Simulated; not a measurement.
Run report: In24As23 (charge +1), single-point calculation (part 2 of 2)

Continued. System: In24As23 (defect cell, 47 atoms in the cell, total charge +1). Method: DFT PBE, scalar-relativistic, plane waves, PAW, spin-polarised; cutoff 420 eV, 1×1×1 k-mesh, Gaussian smearing of 0.05 eV, collinear spins. The structure derives from a Materials Project entry.

Output, continued
```
  k-point 0 ↑: bands = ["-27.9142", "-27.9096", "-27.8903", "-27.8730", "-27.8722", "-27.8687", "-27.8646", "-27.8638", "-27.8638", "-27.8587", ... 185 levels left out ..., "-7.0128", "-7.0088", "-7.0079", "-7.0076", "-7.0065", "-7.0042", "-7.0014", "-6.9994", "-6.9992", "-6.9977", "-6.9969", "-6.9947", "-6.9921", "-6.9909", "-6.9893", "-6.9876", "-6.9819", "-6.9794", "-6.9785", "-6.9756", "-6.9635", "-6.9614", "-6.9584", "-6.9572", "-6.9482", "-6.9471", "-6.9432", "-6.9413", "-6.9408",
      "-6.9380", "-6.9367", "-6.9346", "-6.9341", "-6.9328", "-6.9302", "-6.9291", "-6.9247", "-6.9246", "-6.9211", "-6.9190", "-4.3779", "-3.7542", "-3.7184", "-3.3775", "-3.3533", "-3.3164", "-3.2866", "-3.2535", "-3.2442", "-3.2334", "-3.1830", "-3.0966", "-3.0010", "-2.8554", "-2.8211", "-2.8204", "-2.7637", "-2.7076", "-2.6998", "-2.6801", "-2.6566", "-2.6411", "-2.5439", "1.3601", "1.5718", "1.6365", "1.6680", "1.7232", "1.7278",
      "1.7874", "1.8528", "1.9182", "1.9633", "2.0552", "2.0859", "2.1909", "2.3602", "2.6199", "2.6707", "2.6785", "2.7022", "2.7470", "2.7538", "2.8384", "3.5593", "3.6566", "3.6776", "3.8132", "4.0296", "4.1539", "4.2098", "4.8429", "4.8514", "4.8794", "4.9114", "5.0169", "5.0229", "5.0307", "5.0947", "5.1552", "5.2848", "5.3721", "5.3987", "5.4087", "5.4256", "5.4542", "5.4739", "5.4893", "5.4990",
      "5.5049", "5.5127", "5.5325", "5.5341", "5.5570", "5.5577", "5.5868", "5.5963", "5.6101", "5.6195", "5.6306", "5.6411", "5.6928", "5.8316", "5.9903", "6.0750", "6.0972", "6.2659", "6.2726", "6.3154", "6.3739", "6.9206", "7.0046", "7.0196", "7.4733", "8.0266", "8.1088", "8.1351", "8.2285", "8.6595", "8.7606", "8.8510", "8.8899", "9.0192", "9.4547", "9.6701", "9.6839", "9.8467", "9.8484", "9.8763",
      "9.8999", "9.9107", "9.9687", "10.0306", "10.0426", "10.1647", "10.3147", "10.3701", "10.4367", "10.4438", "10.5027", "10.5188", "10.6408", "10.8682", "10.9006", "10.9494", "10.9774", "10.9889", "10.9906", "11.0066", "11.0740", "11.0833", "11.1018", "11.1441", "11.1707", "11.2260", "11.2799", "11.2861", "11.3528", "11.5292", "11.7542", "11.7674", "12.0045", "12.1317", "12.2084", "12.2134", "12.2168", "12.2381", "12.2584", "12.3223",
      "12.3367", "12.3905", "12.4424", "12.5163", "12.6273", "12.7087", "12.7423", "12.7772", "12.9230", "13.0658", "13.1090"]
  k-point 0 ↓: bands = ["-27.9142", "-27.9096", "-27.8903", "-27.8730", "-27.8722", "-27.8687", "-27.8646", "-27.8638", "-27.8638", "-27.8587", ... 185 levels left out ..., "-7.0128", "-7.0088", "-7.0079", "-7.0076", "-7.0065", "-7.0042", "-7.0014", "-6.9994", "-6.9992", "-6.9977", "-6.9969", "-6.9947", "-6.9921", "-6.9909", "-6.9893", "-6.9876", "-6.9819", "-6.9794", "-6.9785", "-6.9756", "-6.9635", "-6.9614", "-6.9584", "-6.9572", "-6.9482", "-6.9471", "-6.9432", "-6.9413", "-6.9408",
      "-6.9380", "-6.9367", "-6.9346", "-6.9341", "-6.9328", "-6.9302", "-6.9291", "-6.9247", "-6.9246", "-6.9211", "-6.9190", "-4.3779", "-3.7542", "-3.7184", "-3.3775", "-3.3533", "-3.3164", "-3.2866", "-3.2535", "-3.2442", "-3.2334", "-3.1830", "-3.0966", "-3.0010", "-2.8554", "-2.8211", "-2.8204", "-2.7637", "-2.7076", "-2.6998", "-2.6801", "-2.6566", "-2.6411", "-2.5439", "1.3600", "1.5718", "1.6365", "1.6680", "1.7232", "1.7278",
      "1.7874", "1.8528", "1.9182", "1.9633", "2.0552", "2.0859", "2.1909", "2.3602", "2.6199", "2.6708", "2.6785", "2.7022", "2.7470", "2.7538", "2.8384", "3.5593", "3.6566", "3.6776", "3.8132", "4.0296", "4.1539", "4.2098", "4.8429", "4.8514", "4.8794", "4.9114", "5.0169", "5.0229", "5.0307", "5.0947", "5.1552", "5.2848", "5.3721", "5.3987", "5.4087", "5.4256", "5.4542", "5.4739", "5.4893", "5.4990",
      "5.5049", "5.5127", "5.5325", "5.5341", "5.5570", "5.5577", "5.5868", "5.5963", "5.6101", "5.6195", "5.6306", "5.6411", "5.6928", "5.8316", "5.9903", "6.0750", "6.0972", "6.2659", "6.2726", "6.3154", "6.3739", "6.9206", "7.0046", "7.0196", "7.4733", "8.0266", "8.1088", "8.1351", "8.2285", "8.6595", "8.7606", "8.8510", "8.8899", "9.0192", "9.4547", "9.6701", "9.6839", "9.8467", "9.8484", "9.8763",
      "9.8999", "9.9107", "9.9687", "10.0306", "10.0426", "10.1647", "10.3147", "10.3701", "10.4367", "10.4438", "10.5027", "10.5188", "10.6408", "10.8682", "10.9006", "10.9494", "10.9774", "10.9889", "10.9906", "11.0066", "11.0740", "11.0833", "11.1018", "11.1441", "11.1707", "11.2260", "11.2799", "11.2861", "11.3528", "11.5292", "11.7542", "11.7674", "12.0045", "12.1317", "12.2084", "12.2134", "12.2168", "12.2381", "12.2584", "12.3223",
      "12.3367", "12.3905", "12.4424", "12.5163", "12.6273", "12.7087", "12.7423", "12.7772", "12.9230", "13.0658", "13.1090"]
--- Löwdin populations: 47 sites ---
  site symbol       q [e]    m [muB]
     0     In     12.6887    -0.0000
     1     In     12.6888    -0.0000
     2     In     12.6882    -0.0000
     3     In     12.6871    -0.0000
     4     In     12.6901    -0.0000
     5     In     12.6831    -0.0000
     6     In     12.6811    -0.0000
     7     In     12.6811    -0.0000
     8     In     12.6901    -0.0000
     9     In     12.6829    -0.0000
    10     In     12.6870    -0.0000
    11     In     12.6881    -0.0000
    12     In     12.7656    -0.0000
    13     In     12.6919    -0.0000
    14     In     12.6937    -0.0000
    15     In     12.7669    -0.0000
    16     In     12.7009    -0.0000
    17     In     12.6896    -0.0000
    18     In     12.6913    -0.0000
    19     In     12.6913    -0.0000
    20     In     12.7009    -0.0000
    21     In     12.6895    -0.0000
    22     In     12.7651    -0.0000
    23     In     12.6936    -0.0000
    24     As     15.2354     0.0000
    25     As     15.2206     0.0000
    26     As     15.2193     0.0000
    27     As     15.2280     0.0000
    28     As     15.2235     0.0000
    29     As     15.2430     0.0000
    30     As     15.2430     0.0000
    31     As     15.2280     0.0000
    32     As     15.2236     0.0000
    33     As     15.2195     0.0000
    34     As     15.2207     0.0000
    35     As     15.2234     0.0000
    36     As     15.2264     0.0000
    37     As     15.2345     0.0000
    38     As     15.2266     0.0000
    39     As     15.2487     0.0000
    40     As     15.2502     0.0000
    41     As     15.2451     0.0000
    42     As     15.2451     0.0000
    43     As     15.2487     0.0000
    44     As     15.2502     0.0000
    45     As     15.2268     0.0000
    46     As     15.2346     0.0000
  spilling = 0.001309 (of n_electrons = 656.000000)
--- Bader charges: 47 sites ---
  site symbol  charge [e]  shift [e]    m [muB]
     0     In      0.6352     0.0016     0.0000
     1     In      0.7623     0.0021     0.0000
     2     In      0.7645     0.0020     0.0000
     3     In      0.7671     0.0019     0.0000
     4     In      0.7615     0.0019     0.0000
     5     In      0.7721     0.0020     0.0000
     6     In      0.7744     0.0020     0.0000
     7     In      0.7744     0.0020     0.0000
     8     In      0.7616     0.0019     0.0000
     9     In      0.7722     0.0020     0.0000
    10     In      0.7672     0.0019     0.0000
    11     In      0.7645     0.0020     0.0000
    12     In      0.5676     0.0009     0.0000
    13     In      0.7514     0.0019     0.0000
    14     In      0.7440     0.0016     0.0000
    15     In      0.5647     0.0011     0.0000
    16     In      0.7460     0.0017     0.0000
    17     In      0.7624     0.0020     0.0000
    18     In      0.7515     0.0017     0.0000
    19     In      0.7515     0.0017     0.0000
    20     In      0.7460     0.0017     0.0000
    21     In      0.7625     0.0020     0.0000
    22     In      0.5664     0.0011     0.0000
    23     In      0.7441     0.0016     0.0000
    24     As     -0.7246     0.0021     0.0000
    25     As     -0.7037     0.0016     0.0000
    26     As     -0.7007     0.0016     0.0000
    27     As     -0.7047     0.0015     0.0000
    28     As     -0.7084     0.0017     0.0000
    29     As     -0.7290     0.0019     0.0000
    30     As     -0.7290     0.0019     0.0000
    31     As     -0.7047     0.0015     0.0000
    32     As     -0.7085     0.0017     0.0000
    33     As     -0.7010     0.0016     0.0000
    34     As     -0.7038     0.0016     0.0000
    35     As     -0.7108     0.0018     0.0000
    36     As     -0.7182     0.0019     0.0000
    37     As     -0.7212     0.0019     0.0000
    38     As     -0.7120     0.0019     0.0000
    39     As     -0.7356     0.0021     0.0000
    40     As     -0.7423     0.0021     0.0000
    41     As     -0.7327     0.0021     0.0000
    42     As     -0.7327     0.0021     0.0000
    43     As     -0.7355     0.0021     0.0000
    44     As     -0.7423     0.0021     0.0000
    45     As     -0.7125     0.0019     0.0000
    46     As     -0.7212     0.0019     0.0000
  estimated error of the sums over rays = 4.1e-4 e
```

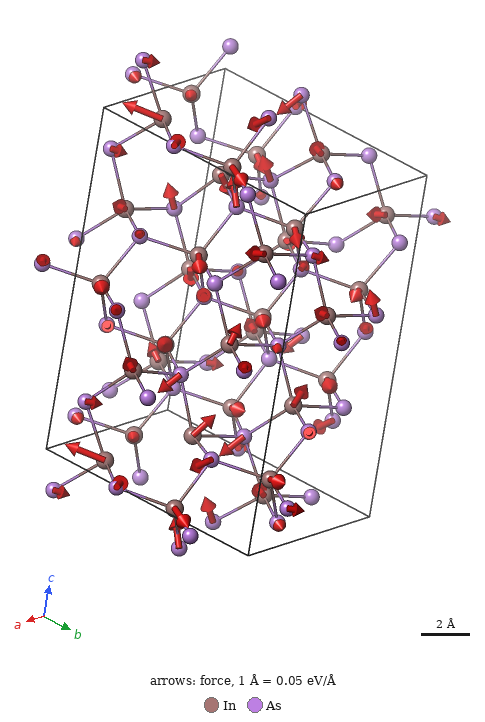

*Forces on the atoms as red arrows (ball-and-stick view of the cell of the calculation, seen at an oblique angle; bonded neighbours outside the cell are drawn too).*

The largest act on In13 (0.09 eV/Å); In2, In5, In9 (0.08 eV/Å); As39, As46 (0.08 eV/Å); In17 (0.07 eV/Å), among others. Atoms are counted from 1 in the order of the input and aren't labelled in the picture. 

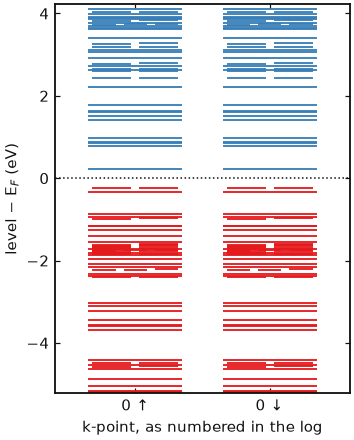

*Kohn–Sham levels near the Fermi level (dotted) at the few k-points that the log prints; levels within 0.02 eV of each other stand side by side.*

Among these points the highest filled and lowest empty levels are 0.45 eV apart, which is the gap on the mesh.

This output came from the following input.

The input
```yaml
crystal:
  lattice:
    - [-6.4671, 3.733782, 7.088786]
    - [6.4671, -3.733782, 7.088786]
    - [6.4671, 11.201345, -7.088785]
  atoms:
    - { symbol: In, position: [0.4172357021, 0.0844604898, -0.000104574], spin: 0.2 }
    - { symbol: In, position: [0.9188232101, 0.5878064432, 5.7375e-06] }
    - { symbol: In, position: [0.7536149191, 0.9138829668, 0.1684215491] }
    - { symbol: In, position: [0.2450928632, 0.418174266, 0.1650352758] }
    - { symbol: In, position: [0.0845118139, 0.7473882626, 0.330865179] }
    - { symbol: In, position: [0.5868294925, 0.2464003049, 0.3346794693] }
    - { symbol: In, position: [0.419455, 0.5799885512, 0.500684056] }
    - { symbol: In, position: [0.9186855172, 0.079132765, 0.4990622899] }
    - { symbol: In, position: [0.7534529764, 0.4162873611, 0.6687245961] }
    - { symbol: In, position: [0.2520581138, 0.9116593734, 0.6649775799] }
    - { symbol: In, position: [0.0798338344, 0.2528078972, 0.8347481364] }
    - { symbol: In, position: [0.5851628524, 0.7455808049, 0.8313751228] }
    - { symbol: In, position: [0.8100632176, 0.1771670736, 1.09018e-05], spin: 0.2 }
    - { symbol: In, position: [0.3341308078, 0.6763309327, -4.73782e-05] }
    - { symbol: In, position: [0.1654380658, 0.0079294939, 0.1642104624] }
    - { symbol: In, position: [0.661079891, 0.4789717472, 0.1497097784], spin: 0.2 }
    - { symbol: In, position: [0.4969655737, 0.8278275804, 0.3284913833] }
    - { symbol: In, position: [0.0010849441, 0.3357959763, 0.335127576] }
    - { symbol: In, position: [0.8308429958, 0.6654854274, 0.4952742621] }
    - { symbol: In, position: [0.3355476299, 0.1699013376, 0.5044326102] }
    - { symbol: In, position: [0.1681941736, 0.4993146539, 0.6711473362] }
    - { symbol: In, position: [0.6658537789, 0.0006463299, 0.6647179057] }
    - { symbol: In, position: [0.5107248909, 0.3294234625, 0.8494402122], spin: 0.2 }
    - { symbol: In, position: [0.0010010782, 0.8437027445, 0.8354677427] }
    - { symbol: As, position: [0.1049213347, 0.7761827198, -0.0001999101] }
    - { symbol: As, position: [0.9324965744, 0.1078637135, 0.1646740834] }
    - { symbol: As, position: [0.4375740321, 0.5962336606, 0.1587200724] }
    - { symbol: As, position: [0.270524371, 0.9399686853, 0.3317306403] }
    - { symbol: As, position: [0.767475077, 0.4325035605, 0.3259455017] }
    - { symbol: As, position: [0.6034168593, 0.7690925656, 0.4982737361] }
    - { symbol: As, position: [0.1051289542, 0.2706875871, 0.501524465] }
    - { symbol: As, position: [0.9384726056, 0.6081258172, 0.6678996265] }
    - { symbol: As, position: [0.4414113879, 0.1063908967, 0.6737186624] }
    - { symbol: As, position: [0.27835021, 0.4374882338, 0.8410065471] }
    - { symbol: As, position: [0.7677847429, 0.9433583712, 0.8352382214] }
    - { symbol: As, position: [0.0114219551, 0.3550407998, -0.0001002219] }
    - { symbol: As, position: [0.5287328958, 0.8619749495, -0.0001186592] }
    - { symbol: As, position: [0.3588540724, 0.1947040455, 0.1665320503] }
    - { symbol: As, position: [0.8508766212, 0.6812801183, 0.1649430336] }
    - { symbol: As, position: [0.6873794801, 0.0168626928, 0.3331572008] }
    - { symbol: As, position: [0.1894646128, 0.521492243, 0.3344172759] }
    - { symbol: As, position: [0.0222229778, 0.8511666607, 0.4981407015] }
    - { symbol: As, position: [0.5238826849, 0.3529036441, 0.501514482] }
    - { symbol: As, position: [0.3541410425, 0.6836488497, 0.6666364895] }
    - { symbol: As, position: [0.8549806206, 0.1869413935, 0.6653335341] }
    - { symbol: As, position: [0.6860651405, 0.516396508, 0.8348288068] }
    - { symbol: As, position: [0.1923089611, 0.0279525344, 0.8331858658] }
magnetization:
  spin_polarized: true
total_charge: 1
basis:
  ecutwfc: 420
  fft_grid_basis: typed
kpoints:
  mp_grid: { grid: [1, 1, 1] }
hamiltonian:
  xc: pbe
  pseudopotentials: { kind: paw }
scf:
  occupations: { method: gaussian, width: 0.05 }
output:
  forces: true
  stress: false
  eigenvalues: true
  bader: true
  write_density: true
  volumetric_format: npy
  populations: true
```

Run as:
```bash
dft run input.yaml --threads 8 --pin off --max-ram 16384MiB --backend cpu --events-out ev --progress --plain --runs-dir out
```

Summary

- outcome: converged
- electrons treated: 656
- free energy: −246055.8176 eV
- Fermi energy: 7.247 eV
- gap on the k-point mesh: 0.45 eV
- net moment of the cell: 0.00 μB
- integrated absolute moment: 0.00 μB
- largest force (length of the vector): 0.093 eV/Å
- hardware: 8 threads of Arm Neoverse N1, 98 GiB of memory available, shared host
- wall time: 2.5 min (CPU time 19 min)
- peak memory: 3 GiB

Notes

The program warns: starting moments were lost or changed. The k-point mesh may be coarse for a cell of this size, so the results may not be converged.
